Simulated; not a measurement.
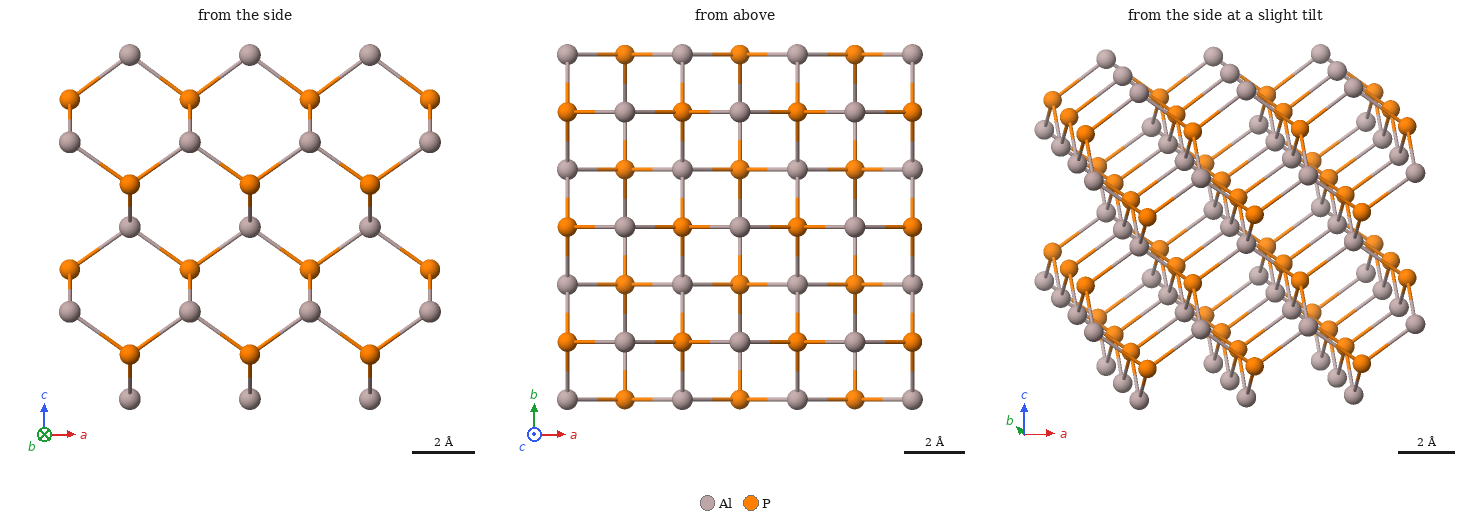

A ball-and-stick picture of a periodic slab, seen from the side, from above and from the side at a slight tilt. The surface normal points up in side views; the vacuum is left out. 3×3 cells are drawn in the plane, with atoms at the edges repeated.

The cell holds 5 Al, 4 P. The slab was cut from bulk AlP (F-43m).

Which elements lie outermost on each side?

The top face ends in Al, the bottom face in Al. The two faces are alike.

What is its extent along the surface normal?

About 11 Å from the lowest to the highest atom.

Give the sequence of planes from the top.

Nine planes: Al / P / Al / P / Al / P / Al / P / Al.

Along which plane was the crystal cut?

(1 0 0).

Origin of the cell: a structure based on an entry of the Crystallography Open Database, from which, or from its relaxed cell, a slab was cut. The atoms were relaxed in a fixed cell with the program, DFT PBE, scalar-relativistic, plane waves, PAW.

Run time: the PBE relaxation behind this (9 atoms in its input) took 2.1 min of wall time on one thread of Intel Xeon at 2.5 GHz (Skylake/Cascade Lake), with a peak memory of 0.56 GiB. The host was shared, and the program was a development build.
